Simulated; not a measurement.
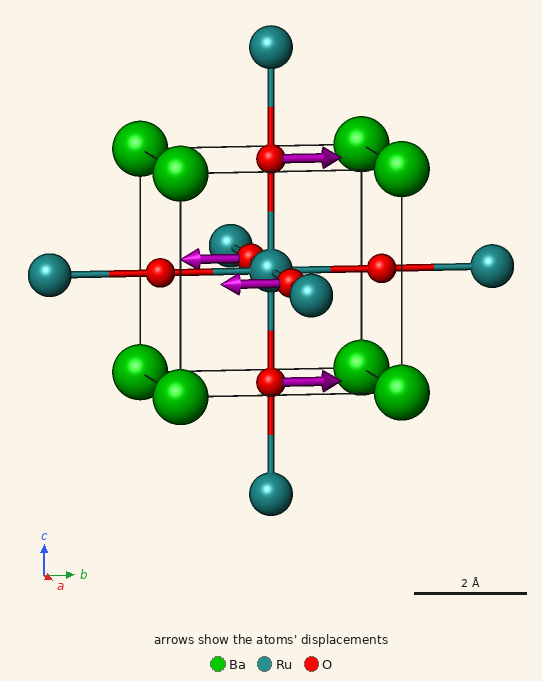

One vibrational mode of crystalline BaRuO3 at the zone centre. Displacements are drawn as purple arrows; their common scale and sign are arbitrary. A ball-and-stick model of the cell of the calculation, seen slightly off an axis. Only the shorter bonds are drawn.

The calculation used DFT PBE, scalar-relativistic, plane waves, PAW. Settings: plane-wave cutoff 420 eV; k-point mesh 10 × 10 × 10; occupations gaussian; smearing width 0.2 eV; collinear spin.

The frequencies depend somewhat on the k-mesh and the smearing.

**Describe the mode and give its frequency.**

This is the T₂u mode (triply degenerate; one member of the set is drawn) at 6.37 THz, optical level 3 of 4, counted from below, silent by symmetry (neither infrared- nor Raman-active). The Ba and Ru atoms stay at rest; atoms of one kind move against one another, with no net shift of their sublattice.

Cost: the PBE phonon run behind this took 26 min (wall time) on one thread of Intel Xeon 6975P-C (Granite Rapids), with a peak memory of 1.9 GiB. The host was shared, and the program was a development build.
